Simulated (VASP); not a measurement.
# Geometry relaxation of P (part 5 of 5)

Continued. System: P (8 atoms in the cell). Method: Kohn-Sham DFT of a periodic cell, revPBE with D3(BJ), VASP PAW PBE potentials, minimal (VASP 6.6.1); cutoff 580 eV, 4×4×5 k-mesh, Gaussian smearing of 0.05 eV. The structure derives from a Materials Project entry. The run did not end well. It belongs to a series of runs on one base structure; here: volume scaled by 0.96.

Geometry of the input (Å; fractional positions):
```
4.7627  -4.2345  0.0000
4.7627  4.2345  0.0000
-0.0234  0.0000  5.5052
P  0.7745  0.5203  0.2535
P  0.4797  0.2255  0.7465
P  0.2255  0.4797  0.7465
P  0.5203  0.7745  0.2535
P  0.2850  0.2850  0.4280
P  0.7150  0.7150  0.5720
P  0.1568  0.1568  0.7490
P  0.8432  0.8432  0.2510
```

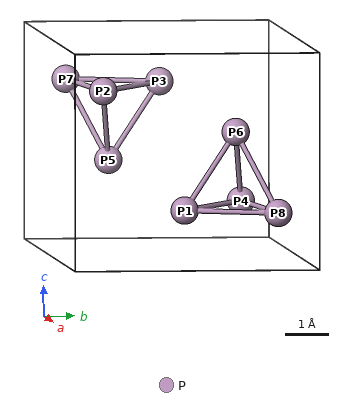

The geometry at step 22 of the log (ball-and-stick view of the cell of the calculation, seen slightly off an axis; atoms are numbered from 1 in the order of the input).

Parts of OUTCAR, continued:
```
 k-point     1 :       0.0000    0.0000    0.0000
  band No.  band energies     occupation
      1     -10.7313      2.00000
      2      -9.9913      2.00000
      3      -4.2287      2.00000
      4      -4.0156      2.00000
      5      -3.7092      2.00000
      6      -3.4268      2.00000
      7      -3.3211      2.00000
      8      -3.0049      2.00000
      9      -1.2226      2.00000
     10       1.0300      2.00000
     11       1.0577      2.00000
     12       1.3432      2.00000
     13       2.1185      2.00000
     14       2.3489      2.00000
     15       2.4687      2.00000
     16       3.1474      2.00000
     17       3.1503      2.00000
     18       3.2245      2.00000
     19       3.2920      2.00000
     20       3.7688      2.00000
     21       5.6650      0.00000
     22       7.0627      0.00000
     23       7.0790      0.00000
     24       7.1078      0.00000
     25       8.2242      0.00000

 k-point     2 :       0.2500   -0.0000    0.0000
  band No.  band energies     occupation
      1     -10.6321      2.00000
      2     -10.0850      2.00000
      3      -4.3972      2.00000
      4      -3.9888      2.00000
      5      -3.6675      2.00000
      6      -3.5869      2.00000
      7      -3.3551      2.00000
      8      -3.0772      2.00000
      9      -0.5475      2.00000
     10       0.8689      2.00000
     11       1.0583      2.00000
     12       1.3076      2.00000
     13       1.8460      2.00000
     14       2.1514      2.00000
     15       2.8201      2.00000
     16       3.0064      2.00000
     17       3.1484      2.00000
     18       3.3765      2.00000
     19       3.4377      2.00000
     20       3.7460      2.00000
     21       6.3342      0.00000
     22       6.6395      0.00000
     23       7.4379      0.00000
     24       7.7014      0.00000
     25       8.2392      0.00000

 k-point     3 :       0.5000   -0.0000    0.0000
  band No.  band energies     occupation
      1     -10.4607      2.00000
      2     -10.2518      2.00000
      3      -4.4964      2.00000
      4      -4.0265      2.00000
      5      -3.8335      2.00000
      6      -3.4735      2.00000
      7      -3.3359      2.00000
      8      -3.2013      2.00000
      9       0.3786      2.00000
     10       0.6574      2.00000
     11       0.8102      2.00000
     12       1.4084      2.00000
     13       1.4788      2.00000
     14       2.0643      2.00000
     15       2.9014      2.00000
     16       3.1341      2.00000
     17       3.3668      2.00000
     18       3.3677      2.00000
     19       3.5247      2.00000
     20       3.6538      2.00000
     21       6.6599      0.00000
     22       6.7216      0.00000
     23       7.6047      0.00000
     24       7.7377      0.00000
     25       8.4317      0.00000

 k-point     4 :       0.2500    0.2500    0.0000
  band No.  band energies     occupation
      1     -10.5851      2.00000
      2     -10.0995      2.00000
      3      -4.6442      2.00000
      4      -4.2268      2.00000
      5      -3.7802      2.00000
      6      -3.4048      2.00000
      7      -3.2358      2.00000
      8      -2.9964      2.00000
      9      -0.4501      2.00000
     10       0.7775      2.00000
     11       1.4943      2.00000
     12       1.5737      2.00000
     13       1.6408      2.00000
     14       2.4112      2.00000
     15       2.5685      2.00000
     16       2.7573      2.00000
     17       2.8408      2.00000
     18       3.5423      2.00000
     19       3.9121      2.00000
     20       3.9152      2.00000
     21       6.4371      0.00000
     22       7.0718      0.00000
     23       7.2529      0.00000
     24       7.8529      0.00000
     25       7.9342      0.00000

 k-point     5 :       0.5000    0.2500    0.0000
  band No.  band energies     occupation
      1     -10.4215      2.00000
      2     -10.2488      2.00000
      3      -4.8101      2.00000
      4      -4.4688      2.00000
      5      -3.5901      2.00000
      6      -3.4915      2.00000
      7      -3.1334      2.00000
      8      -2.9270      2.00000
      9       0.1049      2.00000
     10       0.2435      2.00000
     11       1.4557      2.00000
     12       1.4876      2.00000
     13       1.8020      2.00000
     14       2.3414      2.00000
     15       2.6447      2.00000
     16       2.9789      2.00000
     17       3.0927      2.00000
     18       3.2929      2.00000
     19       3.9491      2.00000
     20       4.1757      2.00000
     21       6.8153      0.00000
     22       7.1051      0.00000
     23       7.3518      0.00000
     24       7.4342      0.00000
     25       7.8754      0.00000

 [... the levels of 18 k-points are left out ...]

 k-point    24 :      -0.2500    0.2500    0.4000
  band No.  band energies     occupation
      1     -10.3691      2.00000
      2     -10.1777      2.00000
      3      -4.8618      2.00000
      4      -4.5141      2.00000
      5      -4.1540      2.00000
      6      -3.6359      2.00000
      7      -3.1375      2.00000
      8      -3.0155      2.00000
      9       0.4274      2.00000
     10       0.6960      2.00000
     11       1.2882      2.00000
     12       1.5121      2.00000
     13       2.1473      2.00000
     14       2.2406      2.00000
     15       2.6630      2.00000
     16       2.8478      2.00000
     17       3.0223      2.00000
     18       3.2772      2.00000
     19       4.2030      2.00000
     20       4.4369      2.00000
     21       7.2630      0.00000
     22       7.6724      0.00000
     23       7.8981      0.00000
     24       8.0658      0.00000
     25       8.2784      0.00000

 [... further k-points ...]

------------------------ aborting loop because EDIFF is reached ----------------------------------------

 Edisp (eV)   -5.30707

 E8    (eV) :    -3.4814

  FORCE on cell =-STRESS in cart. coord.  units (eV):
  Direction    XX          YY          ZZ          XY          YZ          ZX
  --------------------------------------------------------------------------------------
  -------------------------------------------------------------------------------------
  Total       0.05832    -0.05225     0.14204     0.00000     0.00000    -0.01669
  in kB       0.57181    -0.51230     1.39259     0.00000     0.00000    -0.16360
  external pressure =        0.48 kB  Pullay stress =        0.00 kB

 VOLUME and BASIS-vectors are now :
 -----------------------------------------------------------------------------
  energy-cutoff  :      580.00
  volume of cell :      163.41
      direct lattice vectors                 reciprocal lattice vectors
     4.231730835 -3.742050546 -0.019538671     0.118159603 -0.133616581  0.001005007
     4.231730835  3.742050546 -0.019538671     0.118159603  0.133616581  0.001005007
    -0.043888039  0.000000000  5.159959725     0.000894845  0.000000000  0.193807573

 POSITION                                       TOTAL-FORCE (eV/Angst)
 -----------------------------------------------------------------------------------
      5.35793     -1.10295      1.21275        -0.007246      0.015056      0.006913
      3.06164     -1.10295      3.90813         0.007246      0.015056     -0.006913
      3.06164      1.10295      3.90813         0.007246     -0.015056     -0.006913
      5.35793      1.10295      1.21275        -0.007246     -0.015056      0.006913
      2.36418      0.00000      2.13045        -0.009063      0.000000     -0.033167
      6.05539      0.00000      2.99044         0.009063      0.000000      0.033167
      1.15003      0.00000      3.96183         0.006009      0.000000      0.004466
      7.26955      0.00000      1.15905        -0.006009      0.000000     -0.004466
 -----------------------------------------------------------------------------------
    total drift:                                0.000000      0.000000     -0.000000

  FREE ENERGIE OF THE ION-ELECTRON SYSTEM (eV)
  ---------------------------------------------------
  free  energy   TOTEN  =       -44.3438811882 eV

  energy  without entropy=      -44.3438811882  energy(sigma->0) =      -44.34388119

--------------------------------------- Ionic step       44  -------------------------------------------

 number of electron      40.0000000 magnetization

 Free energy of the ion-electron system (eV)
  ---------------------------------------------------
  ext. energy  EPLUGINS =         0.00000000
  ---------------------------------------------------
  free energy    TOTEN  =       -39.04664283 eV

  energy without entropy =      -39.04664283  energy(sigma->0) =      -39.04664283

------------------------ aborting loop because hard stop was set ---------------------------------------

 Edisp (eV)   -5.29744

 E8    (eV) :    -3.4750

  FORCE on cell =-STRESS in cart. coord.  units (eV):
  Direction    XX          YY          ZZ          XY          YZ          ZX
  --------------------------------------------------------------------------------------
  -------------------------------------------------------------------------------------
  Total       0.18004     0.04983     0.21042     0.00000     0.00000    -0.02414
  in kB       1.76237     0.48776     2.05972     0.00000     0.00000    -0.23633
  external pressure =        1.44 kB  Pullay stress =        0.00 kB

 VOLUME and BASIS-vectors are now :
 -----------------------------------------------------------------------------
  energy-cutoff  :      580.00
  volume of cell :      163.68
      direct lattice vectors                 reciprocal lattice vectors
     4.234694802 -3.743681921 -0.020296635     0.118077178 -0.133558355  0.001025400
     4.234694802  3.743681921 -0.020296635     0.118077178  0.133558355  0.001025400
    -0.044831491  0.000000000  5.162450987     0.000928462  0.000000000  0.193714502

 POSITION                                       TOTAL-FORCE (eV/Angst)
 -----------------------------------------------------------------------------------
      5.36117     -1.10298      1.21299         0.001890      0.029237      0.013993
      3.06339     -1.10298      3.90886        -0.001890      0.029237     -0.013993
      3.06339      1.10298      3.90886        -0.001890     -0.029237     -0.013993
      5.36117      1.10298      1.21299         0.001890     -0.029237      0.013993
      2.36436      0.00000      2.13123        -0.008303      0.000000     -0.004282
      6.06020      0.00000      2.99063         0.008303      0.000000      0.004282
      1.15177      0.00000      3.96466         0.024197      0.000000     -0.008881
      7.27278      0.00000      1.15720        -0.024197      0.000000      0.008881
 -----------------------------------------------------------------------------------
    total drift:                               -0.000000     -0.000000     -0.000000

  FREE ENERGIE OF THE ION-ELECTRON SYSTEM (eV)
  ---------------------------------------------------
  free  energy   TOTEN  =       -44.3440871784 eV

  energy  without entropy=      -44.3440871784  energy(sigma->0) =      -44.34408718
```

CONTCAR:
```
P
   1.00000000000000
     4.2346948022512390   -3.7436819209038310   -0.0202966352612906
     4.2346948022512390    3.7436819209038310   -0.0202966352612906
    -0.0448314912297693    0.0000000000000000    5.1624509866892030
  P
     8
Direct
     0.7816822628421800    0.4869381730012476    0.2398355622096267
     0.5130618269987524    0.2183177371578197    0.7601644377903731
     0.2183177371578197    0.5130618269987524    0.7601644377903731
     0.4869381730012476    0.7816822628421801    0.2398355622096267
     0.2814921775661977    0.2814921775661977    0.4150121777621426
     0.7185078224338025    0.7185078224338025    0.5849878222378571
     0.1398684314316077    0.1398684314316077    0.7688616169891681
     0.8601315685683922    0.8601315685683922    0.2311383830108320

  0.00000000E+00  0.00000000E+00  0.00000000E+00
  0.00000000E+00  0.00000000E+00  0.00000000E+00
  0.00000000E+00  0.00000000E+00  0.00000000E+00
  0.00000000E+00  0.00000000E+00  0.00000000E+00
  0.00000000E+00  0.00000000E+00  0.00000000E+00
  0.00000000E+00  0.00000000E+00  0.00000000E+00
  0.00000000E+00  0.00000000E+00  0.00000000E+00
  0.00000000E+00  0.00000000E+00  0.00000000E+00
```

Trajectory as extended XYZ (Å, eV, eV/Å), 11 of the 44 frames kept, from step=0 to step=43:
```
8
Lattice="4.7627 -4.2345 0.0000 4.7627 4.2345 0.0000 -0.0234 0.0000 5.5052" Properties=species:S:1:pos:R:3:forces:R:3 step=0 energy=-43.69975
P     6.1610   -1.0762    1.3955   -0.7174  -1.2077  -0.4862
P     3.3411   -1.0762    4.1097    0.7174  -1.2077   0.4862
P     3.3411    1.0762    4.1097    0.7174   1.2077   0.4862
P     6.1610    1.0762    1.3955   -0.7174   1.2077  -0.4862
P     2.7050    0.0000    2.3563   -0.0026   0.0000  -1.4839
P     6.7971    0.0000    3.1489    0.0026   0.0000   1.4839
P     1.4756    0.0000    4.1233   -1.3757   0.0000   0.4851
P     8.0264    0.0000    1.3819    1.3757   0.0000  -0.4851
8
Lattice="4.7480 -4.2186 0.0017 4.7480 4.2186 0.0017 -0.0214 0.0000 5.4863" Properties=species:S:1:pos:R:3:forces:R:3 step=4 energy=-43.90877
P     6.1259   -1.0995    1.3823   -0.0902  -0.1421  -0.0476
P     3.3488   -1.0995    4.1075    0.0902  -0.1421   0.0476
P     3.3488    1.0995    4.1075    0.0902   0.1421   0.0476
P     6.1259    1.0995    1.3823   -0.0902   0.1421  -0.0476
P     2.6981    0.0000    2.3155    0.0198   0.0000  -0.1747
P     6.7766    0.0000    3.1742   -0.0198   0.0000   0.1747
P     1.4423    0.0000    4.1202   -0.1457   0.0000   0.0515
P     8.0324    0.0000    1.3696    0.1457   0.0000  -0.0515
8
Lattice="4.3169 -3.8134 0.0132 4.3169 3.8134 0.0132 -0.0059 0.0000 4.9813" Properties=species:S:1:pos:R:3:forces:R:3 step=9 energy=-44.32035
P     5.5097   -1.0949    1.2331   -0.1094  -0.1947  -0.0530
P     3.1182   -1.0949    3.7747    0.1094  -0.1947   0.0530
P     3.1182    1.0949    3.7747    0.1094   0.1947   0.0530
P     5.5097    1.0949    1.2331   -0.1094   0.1947  -0.0530
P     2.4662    0.0000    1.9834    0.0024   0.0000  -0.1774
P     6.1617    0.0000    3.0243   -0.0024   0.0000   0.1774
P     1.2145    0.0000    3.7809   -0.2414   0.0000   0.0951
P     7.4134    0.0000    1.2268    0.2414   0.0000  -0.0951
8
Lattice="4.3188 -3.8124 0.0088 4.3188 3.8124 0.0088 -0.0111 0.0000 5.0024" Properties=species:S:1:pos:R:3:forces:R:3 step=13 energy=-44.32825
P     5.5089   -1.0983    1.2323   -0.0248  -0.0554   0.0125
P     3.1176   -1.0983    3.7876    0.0248  -0.0554  -0.0125
P     3.1176    1.0983    3.7876    0.0248   0.0554  -0.0125
P     5.5089    1.0983    1.2323   -0.0248   0.0554   0.0125
P     2.4651    0.0000    1.9879   -0.0279   0.0000   0.0796
P     6.1613    0.0000    3.0321    0.0279   0.0000  -0.0796
P     1.2068    0.0000    3.7972   -0.0285   0.0000  -0.0234
P     7.4196    0.0000    1.2227    0.0285   0.0000   0.0234
8
Lattice="4.3292 -3.8237 0.0044 4.3292 3.8237 0.0044 -0.0163 0.0000 5.0452" Properties=species:S:1:pos:R:3:forces:R:3 step=17 energy=-44.33126
P     5.5223   -1.1010    1.2410   -0.0272  -0.0078  -0.0181
P     3.1199   -1.1010    3.8130    0.0272  -0.0078   0.0181
P     3.1199    1.1010    3.8130    0.0272   0.0078   0.0181
P     5.5223    1.1010    1.2410   -0.0272   0.0078  -0.0181
P     2.4659    0.0000    2.0185   -0.0139   0.0000  -0.0124
P     6.1763    0.0000    3.0356    0.0139   0.0000   0.0124
P     1.2097    0.0000    3.8237   -0.0432   0.0000   0.0263
P     7.4325    0.0000    1.2303    0.0432   0.0000  -0.0263
8
Lattice="4.3059 -3.7949 -0.0066 4.3059 3.7949 -0.0066 -0.0291 0.0000 5.1221" Properties=species:S:1:pos:R:3:forces:R:3 step=22 energy=-44.33617
P     5.4831   -1.0995    1.2472   -0.0335  -0.0649  -0.0337
P     3.0996   -1.0995    3.8617    0.0335  -0.0649   0.0337
P     3.0996    1.0995    3.8617    0.0335   0.0649   0.0337
P     5.4831    1.0995    1.2472   -0.0335   0.0649  -0.0337
P     2.4381    0.0000    2.0694    0.0051   0.0000  -0.0262
P     6.1445    0.0000    3.0395   -0.0051   0.0000   0.0262
P     1.1883    0.0000    3.8762   -0.0543   0.0000   0.0626
P     7.3943    0.0000    1.2327    0.0543   0.0000  -0.0626
8
Lattice="4.2770 -3.7749 -0.0153 4.2770 3.7749 -0.0153 -0.0393 0.0000 5.1538" Properties=species:S:1:pos:R:3:forces:R:3 step=26 energy=-44.33884
P     5.4372   -1.1033    1.2409   -0.0179   0.0257  -0.0377
P     3.0776   -1.1033    3.8822    0.0179   0.0257   0.0377
P     3.0776    1.1033    3.8822    0.0179  -0.0257   0.0377
P     5.4372    1.1033    1.2409   -0.0179  -0.0257  -0.0377
P     2.4127    0.0000    2.0928   -0.0134   0.0000  -0.0059
P     6.1021    0.0000    3.0303    0.0134   0.0000   0.0059
P     1.1657    0.0000    3.9038   -0.0016   0.0000   0.0449
P     7.3491    0.0000    1.2193    0.0016   0.0000  -0.0449
8
Lattice="4.2303 -3.7374 -0.0190 4.2303 3.7374 -0.0190 -0.0432 0.0000 5.1700" Properties=species:S:1:pos:R:3:forces:R:3 step=30 energy=-44.34186
P     5.3635   -1.1026    1.2279    0.0070   0.0143  -0.0138
P     3.0539   -1.1026    3.9041   -0.0070   0.0143   0.0138
P     3.0539    1.1026    3.9041   -0.0070  -0.0143   0.0138
P     5.3635    1.1026    1.2279    0.0070  -0.0143  -0.0138
P     2.3752    0.0000    2.1178    0.0015   0.0000   0.0028
P     6.0422    0.0000    3.0141   -0.0015   0.0000  -0.0028
P     1.1397    0.0000    3.9346    0.0258   0.0000   0.0501
P     7.2777    0.0000    1.1973   -0.0258   0.0000  -0.0501
8
Lattice="4.2213 -3.7345 -0.0187 4.2213 3.7345 -0.0187 -0.0428 0.0000 5.1610" Properties=species:S:1:pos:R:3:forces:R:3 step=34 energy=-44.34313
P     5.3466   -1.1034    1.2162    0.0148   0.0376   0.0091
P     3.0532   -1.1034    3.9073   -0.0148   0.0376  -0.0091
P     3.0532    1.1034    3.9073   -0.0148  -0.0376  -0.0091
P     5.3466    1.1034    1.2162    0.0148  -0.0376   0.0091
P     2.3648    0.0000    2.1246   -0.0098   0.0000   0.0084
P     6.0349    0.0000    2.9989    0.0098   0.0000  -0.0084
P     1.1391    0.0000    3.9497    0.0453   0.0000   0.0100
P     7.2607    0.0000    1.1738   -0.0453   0.0000  -0.0100
8
Lattice="4.2271 -3.7378 -0.0184 4.2271 3.7378 -0.0184 -0.0425 0.0000 5.1591" Properties=species:S:1:pos:R:3:forces:R:3 step=39 energy=-44.34367
P     5.3527   -1.1021    1.2130   -0.0015  -0.0007   0.0168
P     3.0590   -1.1021    3.9094    0.0015  -0.0007  -0.0168
P     3.0590    1.1021    3.9094    0.0015   0.0007  -0.0168
P     5.3527    1.1021    1.2130   -0.0015   0.0007   0.0168
P     2.3641    0.0000    2.1288   -0.0095   0.0000   0.0005
P     6.0476    0.0000    2.9935    0.0095   0.0000  -0.0005
P     1.1465    0.0000    3.9594    0.0165   0.0000  -0.0047
P     7.2652    0.0000    1.1629   -0.0165   0.0000   0.0047
8
Lattice="4.2347 -3.7437 -0.0203 4.2347 3.7437 -0.0203 -0.0448 0.0000 5.1625" Properties=species:S:1:pos:R:3:forces:R:3 step=43 energy=-44.34409
P     5.3612   -1.1030    1.2130    0.0019   0.0292   0.0140
P     3.0634   -1.1030    3.9089   -0.0019   0.0292  -0.0140
P     3.0634    1.1030    3.9089   -0.0019  -0.0292  -0.0140
P     5.3612    1.1030    1.2130    0.0019  -0.0292   0.0140
P     2.3644    0.0000    2.1312   -0.0083   0.0000  -0.0043
P     6.0602    0.0000    2.9906    0.0083   0.0000   0.0043
P     1.1518    0.0000    3.9647    0.0242   0.0000  -0.0089
P     7.2728    0.0000    1.1572   -0.0242   0.0000   0.0089
```

Outcome:

```json
{"quantity": "outcome", "value": "stopped at the time limit"}
{"quantity": "space group (tolerance 0.01 Å)", "value": "C2/m (12)"}
{"quantity": "final volume", "value": "163.68 Å³"}
{"quantity": "final cell", "value": "a = 5.652 Å, b = 5.652 Å, c = 5.163 Å, α = 90.58°, β = 90.58°, γ = 82.96°"}
{"quantity": "hardware", "value": "1 thread of Intel Xeon (Granite Rapids), 192 GiB of memory available, shared host"}
{"quantity": "wall time", "value": "55 min"}
{"quantity": "peak memory", "value": "0.41 GiB"}
```

What went wrong:

The run was cut off by its time limit, so the output is incomplete.
